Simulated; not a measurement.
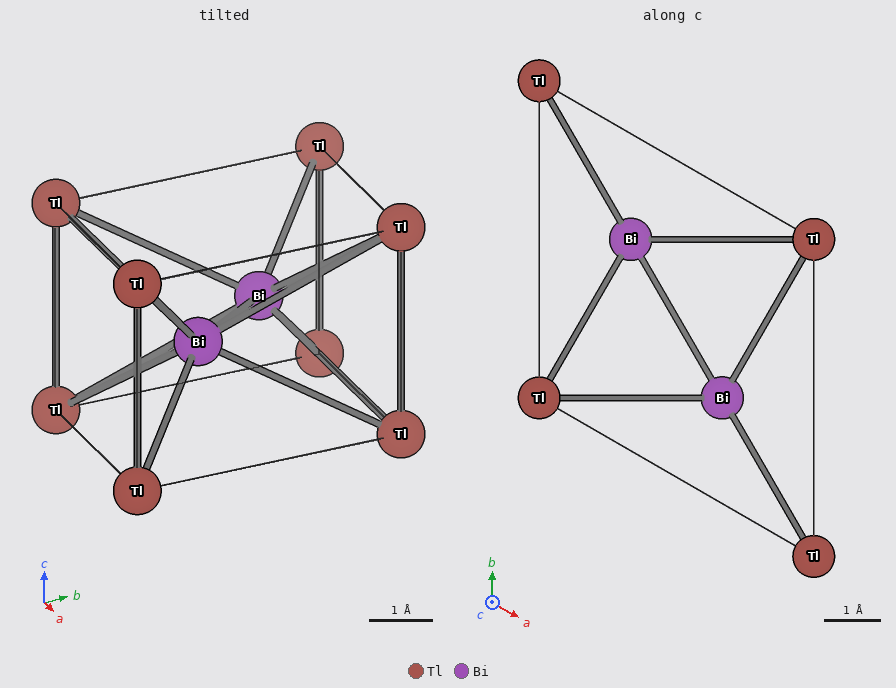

Ball-and-stick representation of a periodic structure, projected slightly off an axis and along the c axis. The edges of the conventional unit cell are marked.

TlBi₂, AlB₂ type, space group P6/mmm (No. 191), a = 5.765 Å, b = 5.765 Å, c = 3.395 Å, α = 90.00°, β = 90.00°, γ = 120.00°. Provenance: a structure listed in the Materials Project. Earlier steps of the study may have refined or changed the cell and positions. The program was used for an electronic-structure calculation on it.

This one geometry was computed with an electronic-structure code (DFT, plane waves, PAW) at four levels of theory: PBE, PBE with spin-orbit coupling, r2SCAN and PBEsol.

Which level gives the highest pressure at this volume, and what does that say about its equilibrium volume?

Highest: PBE with spin-orbit coupling (0.8 GPa), which points to the largest equilibrium volume. Lowest, with the smallest volume: PBEsol (-2.6 GPa). Levels within 0.5 GPa of each other can't be told apart.

How does the band gap change with the level of theory?

All levels give a metal.

Collect the results in a table.

| level | cutoff (eV) | k-mesh of the run's cell | gap (eV) | pressure (GPa) |
| --- | --- | --- | --- | --- |
| PBE | 420 | 9×9×12 | metal | 0.0 |
| PBE with spin-orbit coupling | 420 | 9×9×12 | metal | 0.8 |
| r2SCAN | 500 | 9×9×12 | metal | -0.7 |
| PBEsol | 420 | 9×9×12 | metal | -2.6 |

Gaps are taken on the k-mesh, the band path or extra points of each run.

Wall times with 3 atoms in the input: PBE single point, 48 s; PBEsol single point, 49 s; r2SCAN single point, 91 s; PBE single point with spin-orbit coupling, 2.5 min. They ran on one thread (processor not recorded). The times give a sense of scale, and aren't a controlled comparison. The program was a development build.
